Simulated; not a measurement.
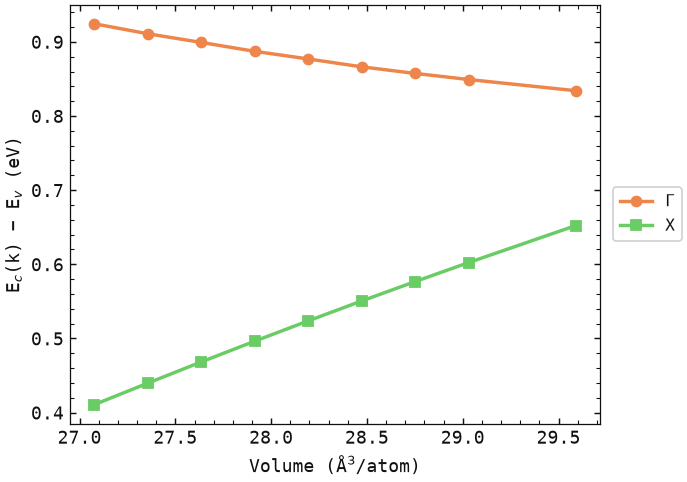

Lowest conduction level at Γ, counted from the valence-band top at L, and the lowest one over the whole k mesh, at X.

System: rocksalt AgI, space group Fm-3m, 2 atoms in the primitive cell. The cell is scaled uniformly. PBEsol, built-in PAW set, no spin polarisation, no spin-orbit coupling, 8×8×8 k mesh, 420 eV cutoff.

How does each level move from 27.08 Å³/atom to 29.59 Å³/atom?

Answer. Γ falls by 0.09 eV and X rises by 0.24 eV.

What are the deformation potentials dE/d ln V?

Answer. Straight lines against ln V have slopes of −1.0 eV at Γ and +2.7 eV at X.

The values:
| volume | Γ (eV) | X (eV) | pressure (GPa) |
| --- | --- | --- | --- |
| 27.08 Å³/atom | 0.92 | 0.41 | −0.5 |
| 27.36 Å³/atom | 0.91 | 0.44 | −0.9 |
| 27.64 Å³/atom | 0.90 | 0.47 | −1.3 |
| 27.91 Å³/atom | 0.89 | 0.50 | −1.7 |
| 28.19 Å³/atom | 0.88 | 0.52 | −2.1 |
| 28.47 Å³/atom | 0.87 | 0.55 | −2.4 |
| 28.75 Å³/atom | 0.86 | 0.58 | −2.7 |
| 29.03 Å³/atom | 0.85 | 0.60 | −3.0 |
| 29.59 Å³/atom | 0.83 | 0.65 | −3.5 |

The PAW data sets were made with another functional. Spin-orbit coupling is left out, which matters for I. LDA, GGA and most meta-GGA functionals understate gaps. The usual form of AgI is wurtzite or zincblende.

Run times: 9 timed runs behind this (inputs of 2 atoms) took 2.3 to 11 s of wall time each (median 3.5 s), on one thread of various Arm Neoverse and Intel Xeon processors. Launch command: `dft run input.yaml --threads 1 --pin off --max-ram 3072MiB --backend cpu --events-out ev --progress --plain --runs-dir out`. The hosts were shared, and the program was a development build.
